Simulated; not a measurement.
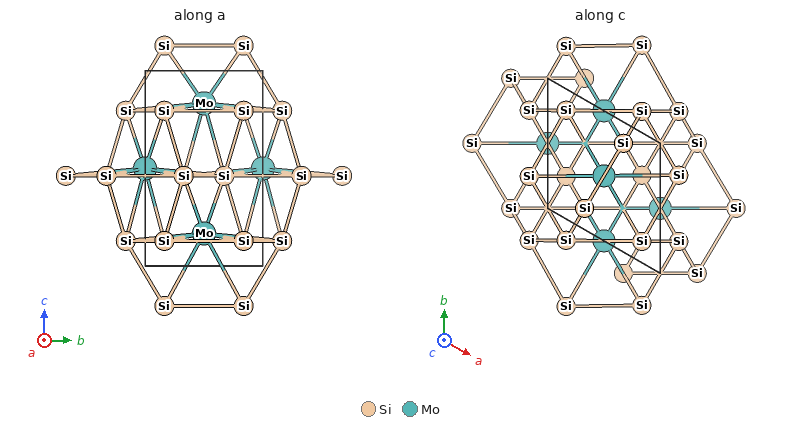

Shown here is a ball-and-stick view of the crystal, taken along the a axis and along the c axis. One conventional unit cell is framed, with atoms on its boundary repeated. Some atoms of the next cells are drawn as well.

Si₂Mo, space group P6_2 (No. 171), a = 4.58 Å, b = 4.58 Å, c = 6.58 Å, α = 90.00°, β = 90.00°, γ = 120.00°.

Calculation details: DFT r2SCAN, scalar-relativistic, plane waves, PAW; a basis cut at 500 eV, k-grid 12×12×6, Gaussian smearing of 0.03 eV, no spin polarisation.

How large a gap does the method give, if there is one?

Answer. A semiconductor at this level, with a gap of 0.25 eV on the k-mesh (the true edges may lie between mesh points, so the gap can be somewhat smaller).

Under what pressure is the structure?

Answer. The computed pressure is 5.3 GPa (compressed: it would expand). The stress isn't hydrostatic: its largest component is 12.2 GPa in size.

The model was built from a structure listed in the Materials Project. The cell was then strained or its atoms displaced on purpose. It was the input of a calculation with the program.

At this level of theory the run's own cell isn't at rest (compressed, at 5 GPa and forces up to 3.5 eV/Å), so its distances can differ from those at equilibrium, the more so the softer the solid.

Timing: the r2SCAN single point behind this (9 atoms in its input) took 88 s of wall time on 2 threads of Intel Xeon at 2.5 GHz (Skylake/Cascade Lake), with a peak memory of 0.91 GiB. The command was `dft run input.yaml --threads 2 --pin off --max-ram 5120MiB --backend cpu --events-out ev --progress --plain --runs-dir out`. The host was shared with other jobs. The program was a development build.
